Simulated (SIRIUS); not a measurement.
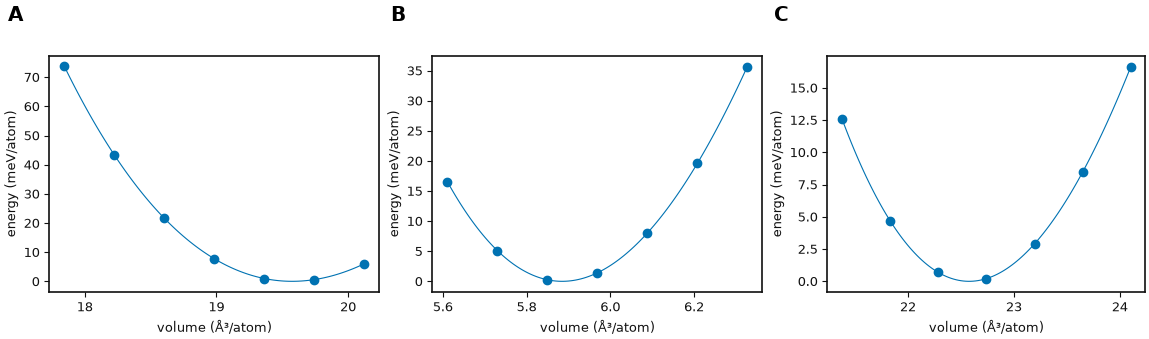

Each panel shows the energy against volume for one of these solids: BN, P6_3mc (No. 186); MgS, F-43m (No. 216); TaS₂, P-3m1 (No. 164).

Computed with SIRIUS 7.12.0: plane-wave DFT, no spin polarisation; energies at scaled volumes of the given cell, shape and fractions fixed, counted from the fit's minimum, third-order Birch-Murnaghan fit. Level: PBEsol.

**Which panel belongs to which solid?**

A is TaS₂ (energy from 0.59 meV/atom to 73.67 meV/atom, V0 19.57 Å³/atom, B0 132 GPa); B is BN (energy from 0.26 meV/atom to 35.68 meV/atom, V0 5.885 Å³/atom, B0 385 GPa); C is MgS (energy from 0.21 meV/atom to 16.64 meV/atom, V0 22.58 Å³/atom, B0 57.7 GPa).

For BN, limits of the calculation: the atomic fractions, and in a volume scan the shape, are frozen while scaling, which makes layered, chain and framework solids too stiff.

For TaS₂, limits of the calculation: the atomic fractions, and in a volume scan the shape, are frozen while scaling, which makes layered, chain and framework solids too stiff.

Timing: 3 timed runs behind this (PBEsol equation of state; inputs of 2 to 4 atoms) took 2.4 to 12 min of wall time each, on one thread of various Intel Xeon processors. The hosts were shared with other jobs, which can slow a run.
